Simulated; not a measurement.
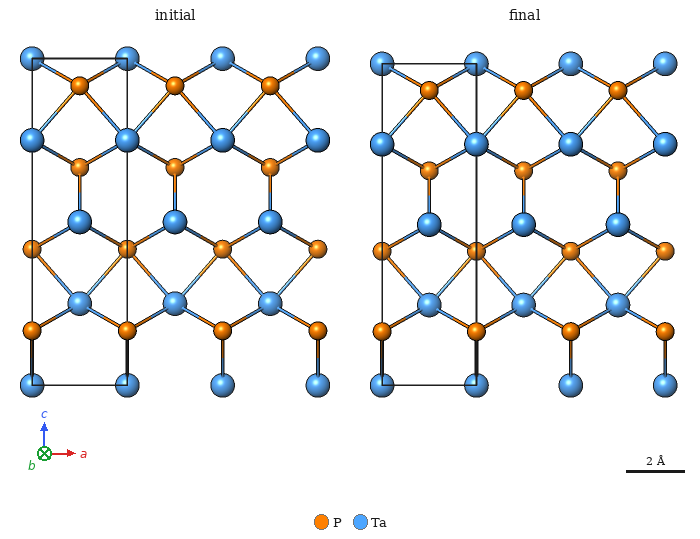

The structure of a crystal of TaP (built on the TaP-type type) before (left) and after (right) a relaxation, at one scale.

Style: ball-and-stick. Shown: the conventional cell (2 times the calculation's cell), repeated 3 × 1 × 1 with one cell outlined, along the b axis. Lengths and directions refer to the drawn axes.

Level of theory: DFT PBEsol, scalar-relativistic, plane waves, PAW.

The input:
```yaml
crystal:
  lattice:
    - [-1.6707430266, 1.6707430266, 5.7289631573]
    - [1.6707430266, -1.6707430266, 5.7289631573]
    - [1.6707430266, 1.6707430266, -5.7289631573]
  atoms:
    - { symbol: P, position: [0.91641757, 0.41641757, 0.5] }
    - { symbol: P, position: [0.16641757, 0.16641757, 0.0] }
    - { symbol: Ta, position: [0.49958442, 0.99958442, 0.5] }
    - { symbol: Ta, position: [0.74958442, 0.74958442, 0.0] }
basis:
  ecutwfc: 420
  ecutrho_ratio: 4
kpoints:
  mp_grid: { grid: [14, 14, 14] }
hamiltonian:
  xc: pbesol
scf:
  occupations: { method: gaussian, width: 0.05 }
output:
  forces: true
  stress: true
  eigenvalues: true
relax:
  f_tol: 0.01
  max_steps: 60
  cell: { stress_tol: 0.04 }
```

Command:
```bash
dft run input.yaml --threads 4 --pin off --max-ram 7168MiB --backend cpu --events-out ev --progress --plain --runs-dir out
```

> What changed between the two?

After 4 accepted moves (6 points after the start) the energy has fallen by 12.6 meV per atom. The largest force component goes from 0.0056 to 0.0014 eV/Å. Pressure: −7.10 GPa at the start and 0.00 GPa at the end. At 2 points the geometry stayed and the basis and grid were re-selected for the new cell (energy shift of 0.1 meV per atom at most each time). No atom moves by more than 0.005 Å relative to the cell. Cell: a = b 3.341 → 3.309 Å (−1.0 %), c 11.458 → 11.278 Å (−1.6 %). Volume −3.5 %. Near-neighbour distances that change, for instance: Ta3–Ta4 3.316 → 3.269 Å, Ta3–Ta3 3.341 → 3.309 Å, P1–Ta4 2.539 → 2.509 Å, P1–Ta3 2.548 → 2.519 Å. The space group stays I4_1md (No. 109). Cost: 20 s on 4 threads of AMD EPYC 9R45 96-Core Processor (Zen 5) (shared host), peak memory 0.74 GiB.
